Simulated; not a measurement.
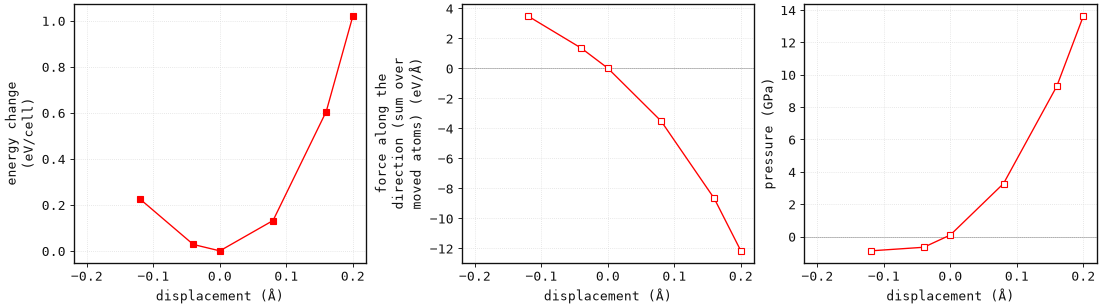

The plot gives the computed energy change, force along the direction (sum over moved atoms) and pressure against displacement for MoN₂, space group P4/mbm (No. 127).

Starting cell:
```
CELL_PARAMETERS angstrom
4.33306 0.00000 0.00000
0.00000 4.33306 0.00000
0.00000 0.00000 2.75189
ATOMIC_POSITIONS crystal
Mo 0.50000 0.50000 0.00000
Mo 0.00000 0.00000 0.00000
N 0.88790 0.38790 0.50000
N 0.11210 0.61210 0.50000
N 0.38790 0.11210 0.50000
N 0.61210 0.88790 0.50000
```

Method: one atom of a crystal moved along a line, all else fixed, by plane-wave density functional theory with PAW datasets, free energies less that of the undisturbed cell, pressure positive in compression; scalar-relativistic. Level: PBE, no spin polarisation.

wave cutoff 420 eV; k mesh 12×12×18; occupations Gaussian; smearing width 0.15 eV; k shift (0, 0, 0) (mesh steps); start relaxed; moved atom 3; direction (0.7071, 0.7071, 0) (Cartesian unit vector).

The points at displacement −0.20 Å and −0.16 Å are left out of the plot. What values does the calculation give there?

```json
{"displacement (Å)": "-0.20", "energy change (eV/cell)": "0.57", "force along the direction (sum over moved atoms) (eV/Å)": "5.1", "pressure (GPa)": "0.2"}
{"displacement (Å)": "-0.16", "energy change (eV/cell)": "0.38", "force along the direction (sum over moved atoms) (eV/Å)": "4.3", "pressure (GPa)": "-0.5"}
```

Cost: 8 of the runs behind this (PBE single point; inputs of 6 atoms) took 15 to 36 s of wall time each (median 27 s), on one thread of Intel Xeon 6975P-C (Granite Rapids). Launch command: `dft run input.yaml --threads 1 --pin off --max-ram 2560MiB --backend cpu --events-out ev --progress --plain --runs-dir out`. The hosts were shared, and the program was a development build.
